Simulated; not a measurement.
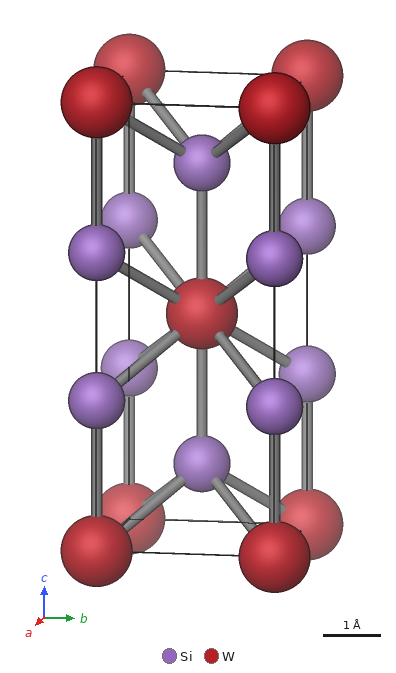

The figure gives a ball-and-stick picture of the atoms, viewed slightly off an axis. The edges of the conventional unit cell are marked.

Lattice: a = 3.21 Å, b = 3.21 Å, c = 8.10 Å, α = 90.00°, β = 90.00°, γ = 90.00°.

Bonding distances used: Si–W up to 3.32 Å (cut-off distances).

> What ratio of elements does the structure have?

Si2W. The cell holds 4 Si, 2 W, counting shared atoms by their share.

> What space-group symmetry does the structure have?

I4/mmm (No. 139), with Si on 4e and W on 2a.

> To which atoms is each W bonded?

Each W has ten Si at about 2.6 to 2.7 Å. Not all metal-metal contacts are counted.

The structure comes from a structure as deposited in the Crystallography Open Database. It was relaxed with DFT PBE, scalar-relativistic, plane waves, PAW under a constraint or pressure on the cell, so some stress remains.

At this level of theory the run's own cell isn't at rest (stretched, at -4 GPa), so its distances can differ from those at equilibrium, the more so the softer the solid.

The PBE cell relaxation behind this (6 atoms in its input) took 18 s of wall time on one thread of AMD EPYC 9R45 (Zen 5), with a peak memory of 0.52 GiB. The host was shared, so the time is rough. The program was a development build.
